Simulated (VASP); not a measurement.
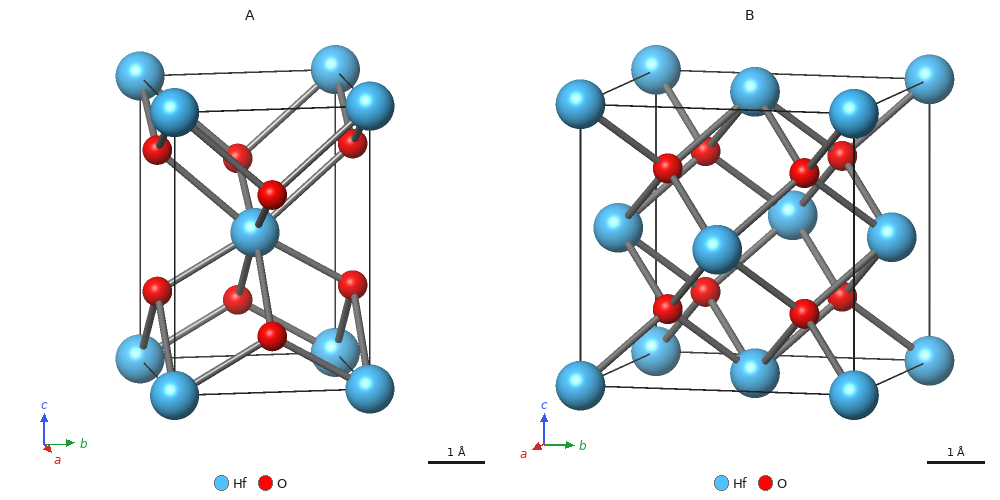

Two structures of HfO₂, each relaxed (cell and atoms) at zero pressure; conventional cells in solid outline, small ones repeated, each panel with its own scale. Alike in all runs: VASP 6.6.1; functional r2SCAN; VASP's PAW PBE potentials, release 64 (Hf_pv, O); cutoff 600 eV; occupations gaussian, width 0.02 eV; no spin polarisation; no spin-orbit coupling.

> Give the type and space group of each panel.

A: 6 atoms a cell on a primitive tetragonal lattice, P4₂/nmc; B: fluorite (CaF₂ type), Fm-3m.

> Which of these is lowest in energy, and how far above it do the others lie?

A, then B (+32 meV/atom), static energies at zero smearing.

> Collect the results in a table.

| panel | space group | E − E(lowest) (meV/atom) | volume (Å³/atom) | gap (eV) |
| --- | --- | --- | --- | --- |
| A | P4₂/nmc | 0 | 10.9 | 5.30 |
| B | Fm-3m | 32 | 10.6 | 4.36 |

The starts are database entries or structure types tried for this composition, and the most stable form need not be among them. Approximate functionals can misorder forms that lie within a few tens of meV/atom, as they do the rutile and anatase forms of TiO₂. Gaps are the least found among the computed k-points, which can miss the band edges.

Caveat: spin-orbit coupling is left out, which shifts the gaps of compounds of heavy elements; semilocal functionals give gaps below the measured ones.

Of two timed runs behind this (r2SCAN cell relaxation; inputs of 3 to 6 atoms), the shorter took 3.1 min of wall time and the longer 4.8 min, on 1 to 2 MPI ranks of Intel Xeon 6975P-C (Granite Rapids) or Intel Xeon Platinum 8259CL (Skylake/Cascade Lake). Launch command of the longer: `mpirun -np 1 vasp_std > vasp.out`. The hosts were shared with other jobs, which can slow a run.
